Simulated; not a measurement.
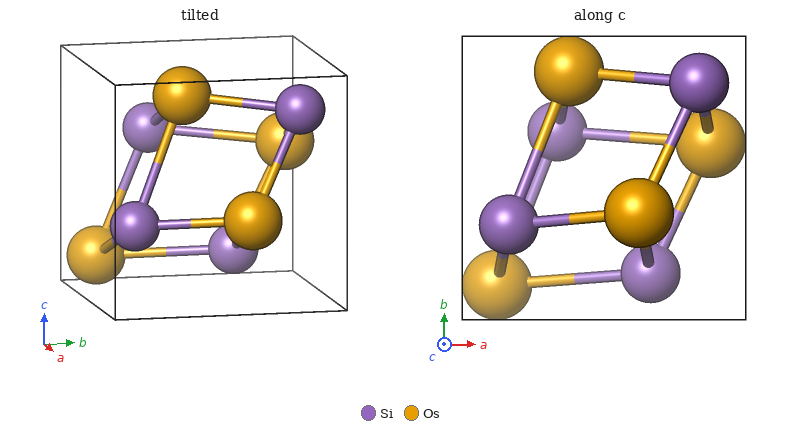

Crystal structure, ball-and-stick style, seen slightly off an axis and along the c axis. The conventional unit cell is outlined; an atom on or near a face, edge or corner is repeated at each equivalent position.

What composition does the cell have?

SiOs. The cell holds 4 Si, 4 Os, counting shared atoms by their share.

Which of the Bravais lattices applies?

Primitive cubic.

Determine the space group.

P2_13 (No. 198), with Si on 4a and Os on 4a.

How far does the bonding extend?

The bonds build a three-dimensional framework.

The structure comes from a structure as deposited in the Crystallography Open Database. The geometry comes from a coarse first relaxation with DFT PBE, scalar-relativistic, plane waves, PAW.

Time and hardware: the PBE cell relaxation behind this (8 atoms in its input) took 32 s (wall time) on one thread of Intel Xeon Platinum 8259CL (Skylake/Cascade Lake), with a peak memory of 0.42 GiB. The host was shared with other jobs. The program was a development build.
